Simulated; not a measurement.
# Mg₁₂O₁₃: geometry relaxation (part 2 of 5)

Mg₁₂O₁₃ (slab, 25 atoms in the cell); DFT PBE, scalar-relativistic, plane waves, PAW, spin-polarised; cutoff 420 eV, 2×2×1 k-mesh, Gaussian smearing of 0.02 eV, collinear spins. The structure derives from an entry of the Crystallography Open Database. The input holds or restrains some coordinates. It belongs to a series of runs on one base structure; here: end point A relaxed.

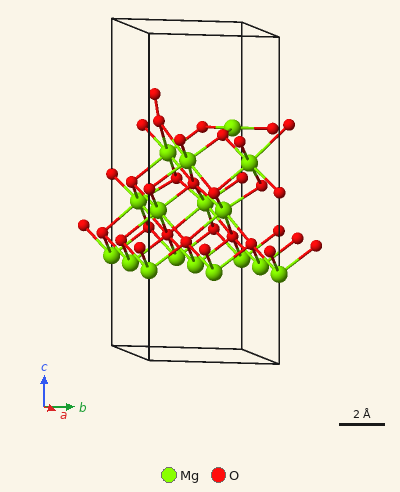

*The geometry at step 13 of the log (ball-and-stick view of the cell of the calculation, with the vacuum cut short, seen slightly off an axis; bonded neighbours outside the cell are drawn too).*

The program's output, continued
```
relax step   4: F+E_penalty+E_count = -30476.38467460 eV  Δ(F+E_penalty+E_count) = -9.186e-2 eV  max|allowed force component| = 6.249e-1 eV/Å  Δτ_max = 0.2000 Å  (15 SCF iters, dr2 threshold 4.40e-5 eV, accepted)
preconditioner: auto → Resta (q_TF=auto, 2.309 Å⁻¹)  ε∞=2.6  [insulator: Δε(μ)=0.158 eV  Ē_g=12.839 eV  σ=0.020 eV  W_gap=0.61  n_scr=108 (ndim 8)  ℏωp=16.0 eV  f_vac=0.446  D(μ)=22.92/eV (n_scr^D=188)  ε∞_Penn≈2.6  vacuum switching on, ρ_ref=1.2e-2 e/Å³]
spin=Collinear: Resta preconditioning applied to the charge; magnetization (m = ρ↑ − ρ↓) channel mixes plain (no charge-response kernel on spin).
preconditioner: auto → LDOS  [metal: Δε(μ)=0.011 eV  Ē_g=12.789 eV  σ=0.020 eV  W_gap=0.28  n_scr=108 (ndim 8)  ℏωp=16.0 eV  f_vac=0.446  D(μ)=20.04/eV (n_scr^D=176)]
spin=Collinear: LDOS preconditioning applied to the charge; magnetization (m = ρ↑ − ρ↓) channel mixes plain (no charge-response kernel on spin).
relax step   5: F+E_penalty+E_count = -30476.43462124 eV  Δ(F+E_penalty+E_count) = -4.995e-2 eV  max|allowed force component| = 2.305e-1 eV/Å  Δτ_max = 0.1950 Å  (14 SCF iters, dr2 threshold 4.20e-5 eV, accepted)
preconditioner: auto → Resta (q_TF=auto, 2.309 Å⁻¹)  ε∞=2.6  [insulator: Δε(μ)=0.181 eV  Ē_g=12.800 eV  σ=0.020 eV  W_gap=0.55  n_scr=108 (ndim 8)  ℏωp=16.0 eV  f_vac=0.445  D(μ)=20.79/eV (n_scr^D=176)  ε∞_Penn≈2.6  vacuum switching on, ρ_ref=1.2e-2 e/Å³]
spin=Collinear: Resta preconditioning applied to the charge; magnetization (m = ρ↑ − ρ↓) channel mixes plain (no charge-response kernel on spin).
preconditioner: auto → LDOS  [metal: Δε(μ)=0.017 eV  Ē_g=12.759 eV  σ=0.020 eV  W_gap=0.41  n_scr=108 (ndim 8)  ℏωp=16.0 eV  f_vac=0.445  D(μ)=21.01/eV (n_scr^D=188)]
spin=Collinear: LDOS preconditioning applied to the charge; magnetization (m = ρ↑ − ρ↓) channel mixes plain (no charge-response kernel on spin).
relax step   6: F+E_penalty+E_count = -30476.47232724 eV  Δ(F+E_penalty+E_count) = -3.771e-2 eV  max|allowed force component| = 1.938e-1 eV/Å  Δτ_max = 0.1524 Å  (21 SCF iters, dr2 threshold 7.23e-6 eV, accepted)
preconditioner: auto → Resta (q_TF=auto, 2.309 Å⁻¹)  ε∞=2.6  [insulator: Δε(μ)=0.096 eV  Ē_g=12.814 eV  σ=0.020 eV  W_gap=0.61  n_scr=108 (ndim 8)  ℏωp=16.0 eV  f_vac=0.446  D(μ)=22.96/eV (n_scr^D=200)  ε∞_Penn≈2.6  vacuum switching on, ρ_ref=1.2e-2 e/Å³]
spin=Collinear: Resta preconditioning applied to the charge; magnetization (m = ρ↑ − ρ↓) channel mixes plain (no charge-response kernel on spin).
The SCF converged. Along the directions that its mixing steps explored, a Ritz value of the dielectric operator 1 − χ₀K read negative at each of the last 4 readings (its real part and the size of its imaginary part sum to between -0.15 and -0.083).
relax step   7: F+E_penalty+E_count = -30476.48736853 eV  Δ(F+E_penalty+E_count) = -1.504e-2 eV  max|allowed force component| = 2.925e-1 eV/Å  Δτ_max = 0.1842 Å  (26 SCF iters, dr2 threshold 5.11e-6 eV, accepted)
preconditioner: auto → Resta (q_TF=auto, 2.309 Å⁻¹)  ε∞=2.6  [insulator: Δε(μ)=0.157 eV  Ē_g=12.738 eV  σ=0.020 eV  W_gap=0.70  n_scr=108 (ndim 8)  ℏωp=16.0 eV  f_vac=0.445  D(μ)=24.95/eV (n_scr^D=224)  ε∞_Penn≈2.6  vacuum switching on, ρ_ref=1.2e-2 e/Å³]
spin=Collinear: Resta preconditioning applied to the charge; magnetization (m = ρ↑ − ρ↓) channel mixes plain (no charge-response kernel on spin).
  greatest PAW one-centre occupation: 1.000 electrons in one spin orbital (limit 2), on the Mg atom at site 18 (counted from 0), in its partial waves of l = 1
relax step   8: F+E_penalty+E_count = -30476.50995758 eV  Δ(F+E_penalty+E_count) = -2.259e-2 eV  max|allowed force component| = 5.682e-2 eV/Å  Δτ_max = 0.0665 Å  (30 SCF iters, accepted)
preconditioner: auto → Resta (q_TF=auto, 2.309 Å⁻¹)  ε∞=2.6  [insulator: Δε(μ)=0.171 eV  Ē_g=12.688 eV  σ=0.020 eV  W_gap=0.53  n_scr=108 (ndim 8)  ℏωp=16.0 eV  f_vac=0.442  D(μ)=19.29/eV (n_scr^D=162)  ε∞_Penn≈2.6  vacuum switching on, ρ_ref=1.2e-2 e/Å³]
spin=Collinear: Resta preconditioning applied to the charge; magnetization (m = ρ↑ − ρ↓) channel mixes plain (no charge-response kernel on spin).
relax step   9: F+E_penalty+E_count = -30476.50414328 eV  Δ(F+E_penalty+E_count) = +5.814e-3 eV  max|allowed force component| = 1.513e0 eV/Å  Δτ_max = 0.1929 Å  (22 SCF iters, rejected (line search))
preconditioner: auto → Resta (q_TF=auto, 2.309 Å⁻¹)  ε∞=2.6  [insulator: Δε(μ)=0.041 eV  Ē_g=12.698 eV  σ=0.020 eV  W_gap=0.84  n_scr=108 (ndim 8)  ℏωp=16.0 eV  f_vac=0.445  D(μ)=7.88/eV (n_scr^D=38)  ε∞_Penn≈2.6  vacuum switching on, ρ_ref=1.2e-2 e/Å³]
spin=Collinear: Resta preconditioning applied to the charge; magnetization (m = ρ↑ − ρ↓) channel mixes plain (no charge-response kernel on spin).
relax step  10: F+E_penalty+E_count = -30476.51955428 eV  Δ(F+E_penalty+E_count) = -9.597e-3 eV  max|allowed force component| = 1.044e-1 eV/Å  Δτ_max = 0.0965 Å  (16 SCF iters, accepted)
preconditioner: auto → Resta (q_TF=auto, 2.309 Å⁻¹)  ε∞=2.6  [insulator: Δε(μ)=0.027 eV  Ē_g=12.679 eV  σ=0.020 eV  W_gap=0.65  n_scr=108 (ndim 8)  ℏωp=16.0 eV  f_vac=0.442  D(μ)=12.89/eV (n_scr^D=64)  ε∞_Penn≈2.6  vacuum switching on, ρ_ref=1.2e-2 e/Å³]
spin=Collinear: Resta preconditioning applied to the charge; magnetization (m = ρ↑ − ρ↓) channel mixes plain (no charge-response kernel on spin).
relax step  11: F+E_penalty+E_count = -30476.53093133 eV  Δ(F+E_penalty+E_count) = -1.138e-2 eV  max|allowed force component| = 2.398e-1 eV/Å  Δτ_max = 0.0968 Å  (15 SCF iters, accepted)
preconditioner: auto → Resta (q_TF=auto, 2.309 Å⁻¹)  ε∞=2.6  [insulator: Δε(μ)=0.025 eV  Ē_g=12.629 eV  σ=0.020 eV  W_gap=0.61  n_scr=108 (ndim 8)  ℏωp=16.0 eV  f_vac=0.440  D(μ)=13.11/eV (n_scr^D=70)  ε∞_Penn≈2.6  vacuum switching on, ρ_ref=1.2e-2 e/Å³]
spin=Collinear: Resta preconditioning applied to the charge; magnetization (m = ρ↑ − ρ↓) channel mixes plain (no charge-response kernel on spin).
relax step  12: F+E_penalty+E_count = -30476.54655044 eV  Δ(F+E_penalty+E_count) = -1.562e-2 eV  max|allowed force component| = 7.508e-1 eV/Å  Δτ_max = 0.1455 Å  (16 SCF iters, accepted)
preconditioner: auto → Resta (q_TF=auto, 2.309 Å⁻¹)  ε∞=2.6  [insulator: Δε(μ)=0.034 eV  Ē_g=12.565 eV  σ=0.020 eV  W_gap=0.75  n_scr=108 (ndim 8)  ℏωp=16.0 eV  f_vac=0.438  D(μ)=10.45/eV (n_scr^D=52)  ε∞_Penn≈2.6  vacuum switching on, ρ_ref=1.1e-2 e/Å³]
spin=Collinear: Resta preconditioning applied to the charge; magnetization (m = ρ↑ − ρ↓) channel mixes plain (no charge-response kernel on spin).
relax step  13: F+E_penalty+E_count = -30476.57367477 eV  Δ(F+E_penalty+E_count) = -2.712e-2 eV  max|allowed force component| = 9.971e-1 eV/Å  Δτ_max = 0.1948 Å  (17 SCF iters, accepted)
preconditioner: auto → LDOS  [metal: Δε(μ)=0.012 eV  Ē_g=12.500 eV  σ=0.020 eV  W_gap=0.31  n_scr=108 (ndim 8)  ℏωp=16.0 eV  f_vac=0.436  D(μ)=34.38/eV (n_scr^D=372)]
spin=Collinear: LDOS preconditioning applied to the charge; magnetization (m = ρ↑ − ρ↓) channel mixes plain (no charge-response kernel on spin).
relax step  14: F+E_penalty+E_count = -30476.62680440 eV  Δ(F+E_penalty+E_count) = -5.313e-2 eV  max|allowed force component| = 5.310e-1 eV/Å  Δτ_max = 0.2000 Å  (28 SCF iters, accepted)
preconditioner: auto → LDOS  [metal: Δε(μ)=0.012 eV  Ē_g=12.446 eV  σ=0.020 eV  W_gap=0.33  n_scr=108 (ndim 8)  ℏωp=16.0 eV  f_vac=0.437  D(μ)=20.52/eV (n_scr^D=176)]
spin=Collinear: LDOS preconditioning applied to the charge; magnetization (m = ρ↑ − ρ↓) channel mixes plain (no charge-response kernel on spin).
preconditioner: auto → Resta (q_TF=auto, 2.309 Å⁻¹)  ε∞=2.7  [insulator: Δε(μ)=0.020 eV  Ē_g=12.439 eV  σ=0.020 eV  W_gap=0.51  n_scr=108 (ndim 8)  ℏωp=16.0 eV  f_vac=0.438  D(μ)=16.19/eV (n_scr^D=108)  ε∞_Penn≈2.7  vacuum switching on, ρ_ref=1.1e-2 e/Å³]
spin=Collinear: Resta preconditioning applied to the charge; magnetization (m = ρ↑ − ρ↓) channel mixes plain (no charge-response kernel on spin).
relax step  15: F+E_penalty+E_count = -30476.46423293 eV  Δ(F+E_penalty+E_count) = +1.626e-1 eV  max|allowed force component| = 1.031e0 eV/Å  Δτ_max = 0.1576 Å  (46 SCF iters, rejected (line search))
eigensolver tolerance schedule calibrated: the retry pair's looser diagonalisation under-reported the residual by θ = 0.20 (0.29/decade); ethr = c·dr2/N_el runs at the constant in force after the calibration composes with the one it found (an armed cap, an earlier calibration), c = 1.2e-2
preconditioner: auto → Resta (q_TF=auto, 2.309 Å⁻¹)  ε∞=2.7  [insulator: Δε(μ)=0.020 eV  Ē_g=12.366 eV  σ=0.020 eV  W_gap=0.51  n_scr=108 (ndim 8)  ℏωp=16.0 eV  f_vac=0.439  D(μ)=19.87/eV (n_scr^D=176)  ε∞_Penn≈2.7  vacuum switching on, ρ_ref=1.1e-2 e/Å³]
spin=Collinear: Resta preconditioning applied to the charge; magnetization (m = ρ↑ − ρ↓) channel mixes plain (no charge-response kernel on spin).
preconditioner: auto → LDOS  [metal: Δε(μ)=0.012 eV  Ē_g=12.355 eV  σ=0.020 eV  W_gap=0.33  n_scr=108 (ndim 8)  ℏωp=16.0 eV  f_vac=0.440  D(μ)=15.01/eV (n_scr^D=108)]
spin=Collinear: LDOS preconditioning applied to the charge; magnetization (m = ρ↑ − ρ↓) channel mixes plain (no charge-response kernel on spin).
Mixer restart at iter 45: flushing history
relax step  16: F+E_penalty+E_count = -30476.64525077 eV  Δ(F+E_penalty+E_count) = -1.845e-2 eV  max|allowed force component| = 8.939e-2 eV/Å  Δτ_max = 0.0762 Å  (48 SCF iters, accepted)
preconditioner: auto → LDOS  [metal: Δε(μ)=0.012 eV  Ē_g=12.405 eV  σ=0.020 eV  W_gap=0.33  n_scr=108 (ndim 8)  ℏωp=16.0 eV  f_vac=0.438  D(μ)=21.17/eV (n_scr^D=188)]
spin=Collinear: LDOS preconditioning applied to the charge; magnetization (m = ρ↑ − ρ↓) channel mixes plain (no charge-response kernel on spin).
relax step  17: F+E_penalty+E_count = -30476.64700020 eV  Δ(F+E_penalty+E_count) = -1.749e-3 eV  max|allowed force component| = 4.419e-2 eV/Å  Δτ_max = 0.0564 Å  (25 SCF iters, accepted)
preconditioner: auto → Resta (q_TF=auto, 2.309 Å⁻¹)  ε∞=2.7  [insulator: Δε(μ)=0.033 eV  Ē_g=12.408 eV  σ=0.020 eV  W_gap=0.76  n_scr=108 (ndim 8)  ℏωp=16.0 eV  f_vac=0.438  D(μ)=8.45/eV (n_scr^D=50)  ε∞_Penn≈2.7  vacuum switching on, ρ_ref=1.1e-2 e/Å³]
spin=Collinear: Resta preconditioning applied to the charge; magnetization (m = ρ↑ − ρ↓) channel mixes plain (no charge-response kernel on spin).
relax step  18: F+E_penalty+E_count = -30476.64668111 eV  Δ(F+E_penalty+E_count) = +3.191e-4 eV  max|allowed force component| = 1.644e-1 eV/Å  Δτ_max = 0.0274 Å  (24 SCF iters, rejected (line search))
preconditioner: auto → LDOS  [metal: Δε(μ)=0.013 eV  Ē_g=12.404 eV  σ=0.020 eV  W_gap=0.35  n_scr=108 (ndim 8)  ℏωp=16.0 eV  f_vac=0.438  D(μ)=25.31/eV (n_scr^D=224)]
spin=Collinear: LDOS preconditioning applied to the charge; magnetization (m = ρ↑ − ρ↓) channel mixes plain (no charge-response kernel on spin).
relax step  19: F+E_penalty+E_count = -30476.64721734 eV  Δ(F+E_penalty+E_count) = -2.171e-4 eV  max|allowed force component| = 2.066e-2 eV/Å  Δτ_max = 0.0134 Å  (33 SCF iters, accepted)
preconditioner: auto → LDOS  [metal: Δε(μ)=0.014 eV  Ē_g=12.403 eV  σ=0.020 eV  W_gap=0.37  n_scr=108 (ndim 8)  ℏωp=16.0 eV  f_vac=0.438  D(μ)=17.19/eV (n_scr^D=120)]
spin=Collinear: LDOS preconditioning applied to the charge; magnetization (m = ρ↑ − ρ↓) channel mixes plain (no charge-response kernel on spin).
relax step  20: F+E_penalty+E_count = -30476.64730952 eV  Δ(F+E_penalty+E_count) = -9.218e-5 eV  max|allowed force component| = 5.084e-3 eV/Å  Δτ_max = 0.0107 Å  (24 SCF iters, accepted)
preconditioner: auto → LDOS  [metal: Δε(μ)=0.010 eV  Ē_g=12.404 eV  σ=0.020 eV  W_gap=0.28  n_scr=108 (ndim 8)  ℏωp=16.0 eV  f_vac=0.438  D(μ)=18.48/eV (n_scr^D=138)]
spin=Collinear: LDOS preconditioning applied to the charge; magnetization (m = ρ↑ − ρ↓) channel mixes plain (no charge-response kernel on spin).
relax step  21: F+E_penalty+E_count = -30476.64733154 eV  Δ(F+E_penalty+E_count) = -2.202e-5 eV  max|allowed force component| = 4.548e-3 eV/Å  Δτ_max = 0.0048 Å  (15 SCF iters, accepted)
NSCF: frozen V_eff on 4 k-points
the band table was solved once a step of the walk had ended and its energy, with any forces and stress, was formed, with the checks that follow a solve (6025 applications of the Hamiltonian). They found nothing against the state; the energy, forces and stress were not computed again (output.eigenvalues in the input reference)
Magnetization: 3.5000 μB (100.7500 up, 97.2500 down)
Absolute magnetization: 3.7004 μB (∫|ρ↑−ρ↓|, with the PAW one-centre terms)
Spin contamination: 0.0178 ħ² per cell (⟨S²⟩ above its minimum at these occupations)
Per-site moments (μB) at R_I (Å): [(0.006520058949930932, 0.8781296641134941), (0.004258148131860145, 0.8781296641134941), (0.0014562839038788707, 0.8781296641134941), (0.03047357690034813, 0.8781296641134941), (0.003040735890528661, 0.8781296641134941), (0.03808572588236503, 0.8781296641134941), (0.007560761479532304, 0.8781296641134941), (0.01700976087747285, 0.8781296641134941), (0.00011213711701489186, 0.8418179016713534), (0.0019868321715507354, 0.8417689509217618), (0.0005868437190258616, 0.8244446113313092), (0.031051803137297655, 0.8244446113313092), (3.175973834639317e-5, 0.8417689509217618), (0.032742208712187276, 0.8250132039817683), (0.0001450189111361276, 0.8418384094369266), (0.03392401324395035, 0.825179488857942), (-0.0011261175379986609, 0.8180631855651257), (0.4103642489879843, 0.5149543250744888), (0.004061144648764335, 0.7773603917188229), (0.40158975708003364, 0.7783908006745685), (-0.0007707671303602322, 0.8174986988437738), (0.393939353336564, 0.7773603917188229), (-0.0006880087603142168, 0.8177375144868403), (0.4000934208819427, 0.7778411188298311), (0.5343047059060059, 0.5149543250744888)]
Free energy (F): -30476.647332 eV
Harris-Foulkes:  -30476.647332 eV  (|F-HF|=1.55e-8)
Internal energy: -30476.643683 eV  (E = F + TS)
E sigma→0 (E₀):  -30476.645507 eV
Entropy (-TS):   -0.003649 eV (-0.146 meV/atom)
Fermi energy:    1.185575 eV
--- Per-component energies (eV) ---
  E_band       = -5133.559677
  E_kinetic    = 3205.242584
  E_local      = -112925.365760  (includes V_loc(G=0)·N_el)
  E_nonlocal   = 1767.807078
  E_hartree    = 52646.321645
  E_xc         = -1316.991107
  E_vxc        = -1685.634637  (∫ρ·V_xc dr)
  E_paw        = -5557.866274  (= ΣΔE_a)
  E_vpaw       = -788.303998  (= ΣTr[D̂ρ^β])
  E_aug_tail   = 0.031666  (compensation charges beyond the density's cutoff)
  E_ewald      = 31704.176486
  E_smearing   = -0.003649  (= −TS)
  E_closure    = 0.000000  (closes the sum)
  Σ components = -30476.647332   (vs F -30476.647332, Δ=0.00e0)
--- Forces (eV/Å), atoms counted from 1 ---
[...]
  atom   1  Mg     0.11812122     0.03481315     1.28380905
  atom   2  O     -0.01432202    -0.02224406    -0.83295900
  atom   3  Mg    -0.05832776    -0.06719091     1.44434870
  atom   4  O      0.03159847     0.01097517    -1.48209544
  atom   5  Mg    -0.11606429    -0.03313220     1.25642004
  atom   6  O      0.01357961     0.01331903    -1.51775315
  atom   7  Mg     0.05992561     0.06921652     1.28893776
  atom   8  O     -0.03451182    -0.00615070    -1.44006594
  atom   9  Mg     0.00106911    -0.00058857    -0.00037907
  atom  10  O      0.00020544    -0.00028968    -0.00345652
  atom  11  Mg    -0.00003595     0.00059706     0.00088211
  atom  12  O      0.00166222    -0.00086429    -0.00073020
  atom  13  Mg    -0.00085416    -0.00027643    -0.00014562
  atom  14  O      0.00041113     0.00177661    -0.00029239
  atom  15  Mg    -0.00016372     0.00110084    -0.00024425
  atom  16  O     -0.00145746    -0.00124388    -0.00068246
  atom  17  Mg     0.00183991    -0.00053066     0.00156177
  atom  18  O     -0.00106859    -0.00269658    -0.00421791
  atom  19  Mg     0.00002498    -0.00089872    -0.00241261
  atom  20  O     -0.00124115     0.00002014     0.00165147
  atom  21  Mg    -0.00273257    -0.00106713     0.00151467
  atom  22  O     -0.00025739    -0.00103732     0.00102674
  atom  23  Mg     0.00012058     0.00454796     0.00142843
  atom  24  O      0.00169331     0.00031563     0.00193119
  atom  25  O      0.00077579     0.00154424     0.00174177
  max |Σ_I F_I| component: 1.81e-4 eV/Å
--- Band table (eV; the first three rows and the last of 8) ---
  k-point 0 ↑: bands = ["-74.1610", "-74.1552", "-74.1283", "-74.0733", "-72.2737", "-72.2702", "-72.2650", "-71.7911", "-71.7109", "-71.7070", "-71.7027", "-71.6502", "-40.9485", "-40.9349", "-40.9280", "-40.9084", "-40.8995", "-40.8936", "-40.8892", "-40.8876", "-40.8629", "-40.8365", "-40.8333", "-40.8069", "-39.0719", "-39.0448", "-39.0426", "-39.0382", "-39.0326", "-39.0322", "-39.0081", "-39.0044", "-39.0031", "-38.6596", "-38.5839", "-38.5478", "-38.5431", "-38.5039", "-38.5037", "-38.4408", "-38.4377", "-38.4361", "-38.4169", "-38.4159", "-38.4109", "-38.4078", "-38.4052", "-38.4034", "-25.4374", "-17.0661", "-16.3137", "-16.2120", "-16.1750", "-16.0431", "-15.4053", "-15.2223", "-14.9607", "-14.9487", "-14.8666", "-14.8607", "-14.5739", "-7.3565", "-6.7778", "-6.6266", "-4.3129", "-4.2984", "-4.2945", "-4.2103", "-3.5092", "-3.5029", "-3.1120", "-2.7227", "-2.1926", "-2.1606", "-2.1114", "-1.9579", "-1.6553", "-1.6157", "-1.4116", "-1.4035", "-1.3406", "-0.8399", "-0.7518", "-0.7494", "-0.6342", "-0.6283", "-0.5455", "-0.5077", "-0.4212", "-0.3178", "-0.3007", "-0.2658", "-0.0810", "-0.0729", "0.2649", "0.2738", "0.3029", "0.3364", "0.6068", "0.6107", "3.3431", "3.4671", "3.5743", "4.4216", "4.5026", "4.5661", "4.6796", "5.3550", "6.2428", "6.6109", "7.8521", "8.1527", "8.6475", "8.6662", "8.6713", "9.2515", "9.5025", "9.6599", "9.6652", "9.8262", "10.0022", "10.0087", "10.1815", "10.2208", "10.3521"]
```

Cost: the PBE relaxation behind this (25 atoms in its input) took 3.6 min of wall time on 4 threads of Intel Xeon Platinum 8581C (Emerald Rapids), with a peak memory of 2.2 GiB. Command: `dft run input.yaml --threads 4 --pin off --max-ram 10240MiB --backend cpu --events-out ev --progress --plain --runs-dir out`. The host was shared, and the program was a development build.
